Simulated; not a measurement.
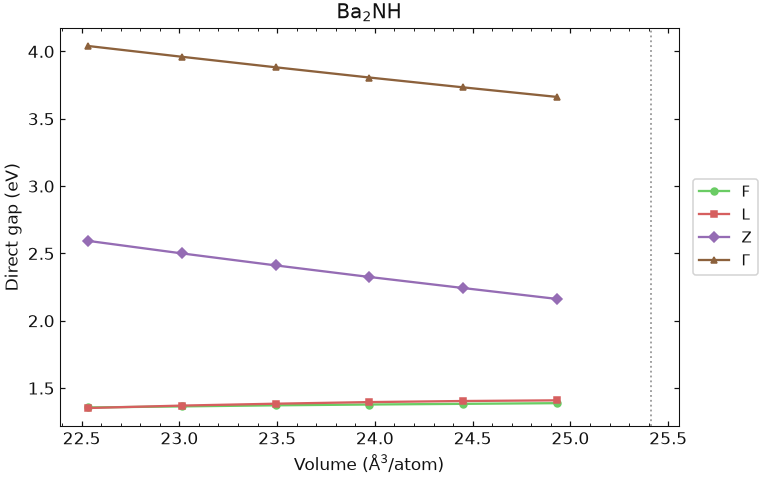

Direct gap at each named k point. In reduced coordinates of the cell that was run, F is (0.5, 0.5, 0), L is (0.5, 0, 0) and Z is (0.5, 0.5, 0.5). One run is left out (dotted line).

System: Ba2NH, space group R-3m (No. 166), 4 atoms in the primitive cell. The cell is scaled at fixed shape and fractional positions. At 23.97 Å³/atom, a = 4.026 Å, c = 20.493 Å (hexagonal axes). Computed with an electronic-structure code: PBE, built-in PAW, no spin polarisation, no spin-orbit coupling, 8×8×8 k mesh, 420 eV cutoff.

| volume | F (eV) | L (eV) | Z (eV) | Γ (eV) | pressure (GPa) |
| --- | --- | --- | --- | --- | --- |
| 22.53 Å³/atom | 1.36 | 1.35 | 2.59 | 4.04 | 3.4 |
| 23.01 Å³/atom | 1.36 | 1.37 | 2.50 | 3.96 | 2.2 |
| 23.49 Å³/atom | 1.37 | 1.38 | 2.41 | 3.88 | 1.1 |
| 23.97 Å³/atom | 1.38 | 1.40 | 2.33 | 3.81 | 0.2 |
| 24.45 Å³/atom | 1.38 | 1.40 | 2.24 | 3.73 | −0.7 |
| 24.93 Å³/atom | 1.39 | 1.41 | 2.16 | 3.66 | −1.4 |

Estimate the values at 25.41 Å³/atom.

Fits through the other points against the logarithm of the volume give 1.40 eV at F, 1.42 eV at L, 2.08 eV at Z and 3.59 eV at Γ (straight lines). The run itself gives 1.39, 1.41, 2.08 and 3.59 eV, within 0.01 eV of the estimates.

What are the deformation potentials dE/d ln V?

Straight lines against ln V have slopes of +0.3 eV at F, +0.5 eV at L, −4.2 eV at Z and −3.7 eV at Γ.

The smallest gap over all k points computed is 0.95, 1.00, 1.04, 1.08, 1.11, 1.14 and 1.17 eV in turn; it lies up to 0.40 eV under the lowest value plotted. LDA, GGA and most meta-GGA functionals understate gaps.

Time and hardware: 7 timed runs behind this (PBE single point; inputs of 4 atoms) took 3.2 to 4.2 s of wall time each (median 3.5 s), on 2 threads of Arm Neoverse V1. Launch command: `dft run input.yaml --threads 2 --pin off --max-ram 5120MiB --backend cpu --events-out ev --progress --plain --runs-dir out`. The hosts were shared, and the program was a development build.
